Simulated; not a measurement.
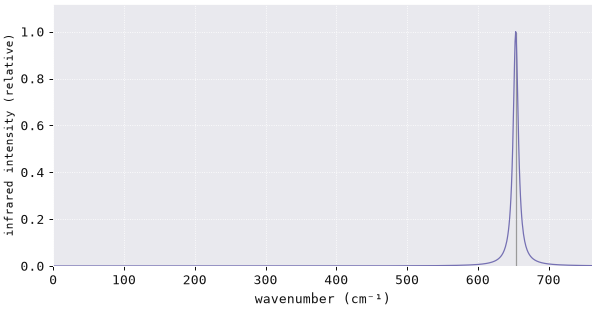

Computed with an electronic-structure code: perturbation theory at the zone centre of a relaxed insulator, optical modes (intensities summed over a level), dielectric tensors and Born charges, a negative frequency is imaginary, spin-unpolarised plane waves. Level: PBEsol.

periodic directions 3; potentials PAW; wave cutoff 420 eV; k mesh 8×8×8.

The given structure:
```
Be C
1.0
     0.00000    2.15537    2.15537
     2.15537    0.00000    2.15537
     2.15537    2.15537    0.00000
Be C
2 1
Direct
  0.75000 0.75000 0.75000
  0.25000 0.25000 0.25000
  0.00000 0.00000 0.00000
```

Caption: Infrared spectrum of the zone-centre phonons for Be₂C, space group Fm-3m (No. 225). Lines are broadened by Lorentzians of 8.7 cm⁻¹ full width; the spectrum is scaled to its strongest line. These are zero-field (TO) frequencies; inactive modes don't show.

The strongest infrared line is at 653.5 cm⁻¹, the only infrared-active level.

Limits of the calculation: response not fully shown to be converged on the k mesh.

The PBEsol phonon run behind this took 7.2 s of wall time on 2 threads of AMD EPYC 7R13 (Zen 3), with a peak memory of 0.53 GiB. Command: `dft run input.yaml --threads 2 --pin off --max-ram 29491MiB --backend cpu --events-out ev --progress --plain --runs-dir out`. The host was shared, and the program was a development build.
